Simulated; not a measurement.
Take the following structure.

```xyz
2
Lattice="2.5129 0.0000 0.0000 0.0000 2.5129 0.0000 0.0000 0.0000 3.5348" Properties=species:S:1:pos:R:3 pbc="T T T"
Fe    0.0000    0.0000    0.0000
Ni    1.2565    1.2565    1.7674
```

Characterise the structure given above.

Answer. Chemical formula FeNi. Space group P4/mmm (No. 123), lattice primitive tetragonal. In terms of structure types, this is CuAu (L1₀) type. In the cell are 1 Fe, 1 Ni, which makes 1 formula unit. Each Fe atom is coordinated by eight Ni and four Fe in a cuboctahedral arrangement (2.51 Å to Ni, 2.51 Å to Fe). Each Ni has eight Fe and four Ni in a cuboctahedral arrangement (2.51 Å to Fe, 2.51 Å to Ni). The bonds build a three-dimensional framework.

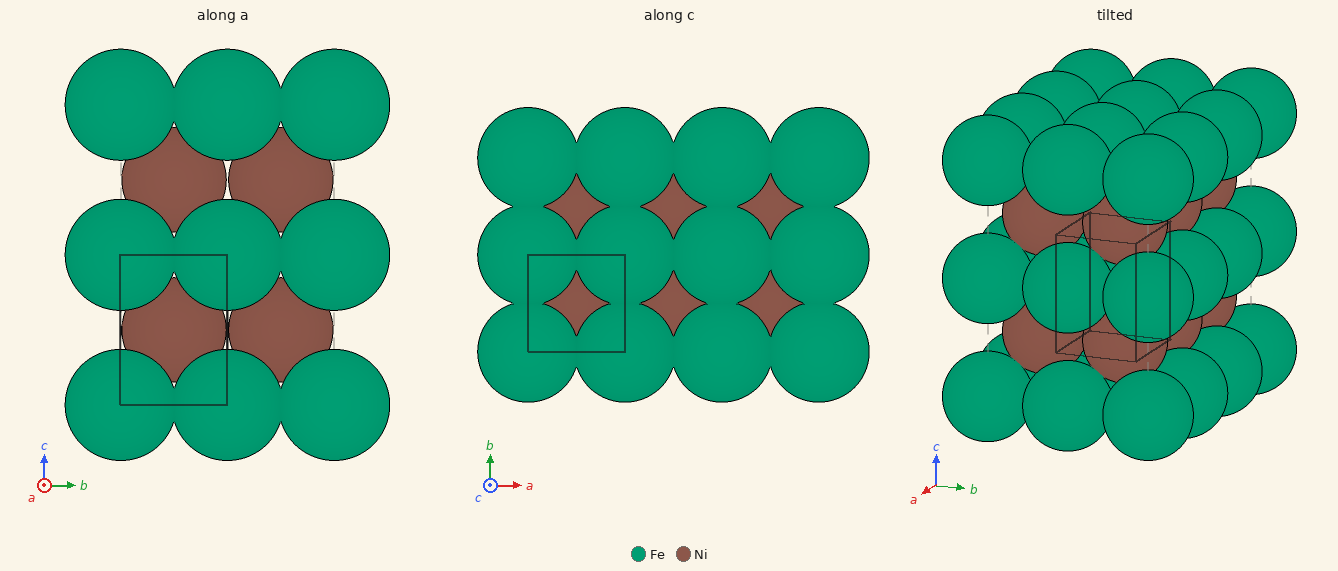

The crystal in a space-filling representation, seen along the a axis, along the c axis and slightly off an axis. The solid frame is a single conventional unit cell within a 3×2×2 block.

The model was built from a structure as deposited in the Crystallography Open Database. Earlier steps of the study may have refined or changed the cell and positions. It went into a calculation with the program.

Timing: the run behind this (2 atoms in its input, 2 SCF iterations) took 1.8 min (wall time) on one thread of Arm Neoverse V1. Launch command: `dft run input.yaml --threads 1 --pin off --max-ram 2560MiB --backend cpu --events-out ev --progress --plain --runs-dir out`. The host was shared, so the time is rough. The program was a development build.
